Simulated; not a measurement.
System: PbO, space group P4/nmm (No. 129).

The given structure:
```
CELL_PARAMETERS angstrom
3.99000 0.00000 0.00000
0.00000 3.99000 0.00000
0.00000 0.00000 5.01000
ATOMIC_POSITIONS crystal
Pb 0.50000 0.00000 0.76000
Pb 0.00000 0.50000 0.24000
O 0.50000 0.50000 0.00000
O 0.00000 0.00000 0.00000
```

Method: Born effective charges by linear response at the zone centre, in units of the proton charge, Cartesian axes of the given cell; plane-wave DFT, no spin polarisation. Level: LDA.

k mesh 7×7×6; occupations fixed; potentials built-in PAW; wave cutoff 420 eV; density cutoff 1680 eV; program settings xc grid level 2, xc grid task field_response.

Describe the result: the mean Born effective charge of each atom. The cases: Pb 1; Pb 2; O 1; O 2.

All are equal in size, 2.86 e, and the charges add up to 0.00 e. Pb 1, Pb 2, O 1 and O 2 are equally anisotropic; for Pb 1: its diagonal components run from 2.30 to 3.14 e.

```json
{"atom": "Pb 1", "mean Born effective charge (e)": "2.859", "Born charge xx (e)": "3.139", "Born charge zz (e)": "2.299"}
{"atom": "Pb 2", "mean Born effective charge (e)": "2.859", "Born charge xx (e)": "3.139", "Born charge zz (e)": "2.299"}
{"atom": "O 1", "mean Born effective charge (e)": "-2.859", "Born charge xx (e)": "-3.139", "Born charge zz (e)": "-2.299"}
{"atom": "O 2", "mean Born effective charge (e)": "-2.859", "Born charge xx (e)": "-3.139", "Born charge zz (e)": "-2.299"}
```

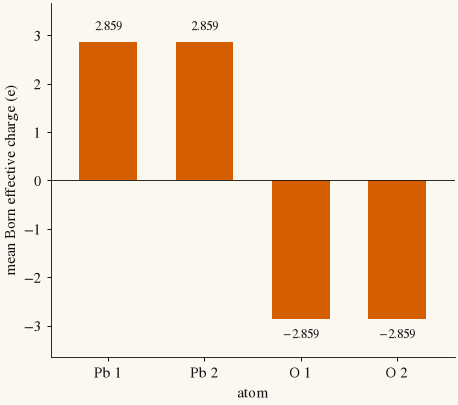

Caveats: spin-orbit coupling left out, heavy elements.

Run time: the run behind this (4 atoms in its input) took 2.3 min of wall time on 2 threads of Intel Xeon at 2.5 GHz (Skylake/Cascade Lake), with a peak memory of 0.97 GiB. Launch command: `dft run input.yaml --threads 2 --pin off --max-ram 5632MiB --backend cpu --events-out ev --progress --plain --runs-dir out`. The host was shared with other jobs. The program was a development build.
